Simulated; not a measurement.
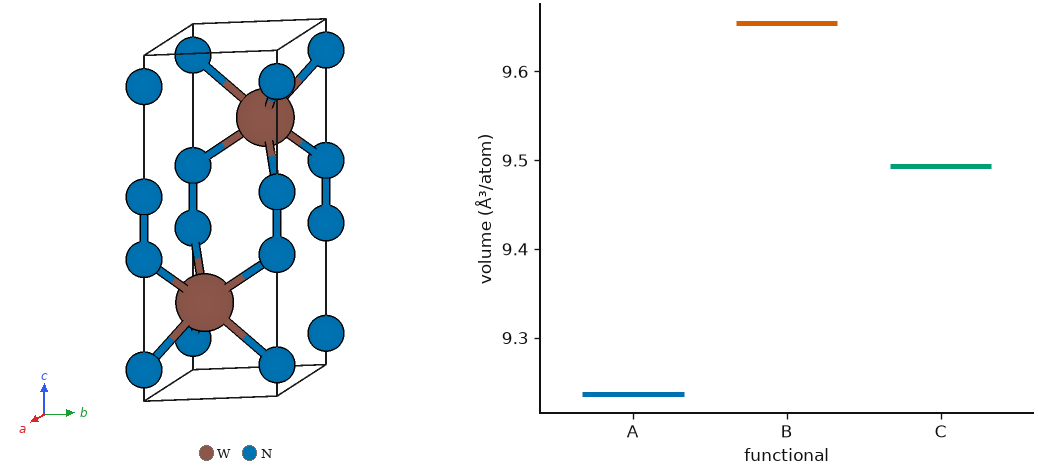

The plot gives the computed volume by functional for WN₂, space group P6_3/mmc (No. 194). The labels are replaced by letters. In alphabetical order the cases are: LDA; PBE; PBE+D3(BJ). The conventional cell is drawn beside the plot.

The given structure:
```xyz
6
Lattice="2.9226 0.0000 0.0000 -1.4613 2.5310 0.0000 0.0000 0.0000 7.7614" Properties=species:S:1:pos:R:3 pbc="T T T"
W     0.0000    1.6873    5.8210
W     1.4613    0.8437    1.9403
N     0.0000    0.0000    7.0597
N     0.0000    0.0000    0.7017
N     0.0000    0.0000    3.1790
N     0.0000    0.0000    4.5824
```

Computed with an electronic-structure code: volume and cell lengths of one structure relaxed by several density functionals; plane waves with PAW datasets, Γ-centred k mesh. All runs: no spin polarisation.

occupations Gaussian; smearing width 0.02 eV.

The space group named is that of the starting cell.

Which letter stands for which functional?

A: LDA (9.24 Å³/atom); B: PBE (9.65 Å³/atom); C: PBE+D3(BJ) (9.49 Å³/atom).

Timing: 3 of the runs behind this (inputs of 6 atoms) needed 14 to 69 s of wall time each, on 1 to 4 threads of Arm Neoverse V1 or Intel Xeon at 2.7 GHz. The hosts were shared, so the times are rough. The program was a development build.
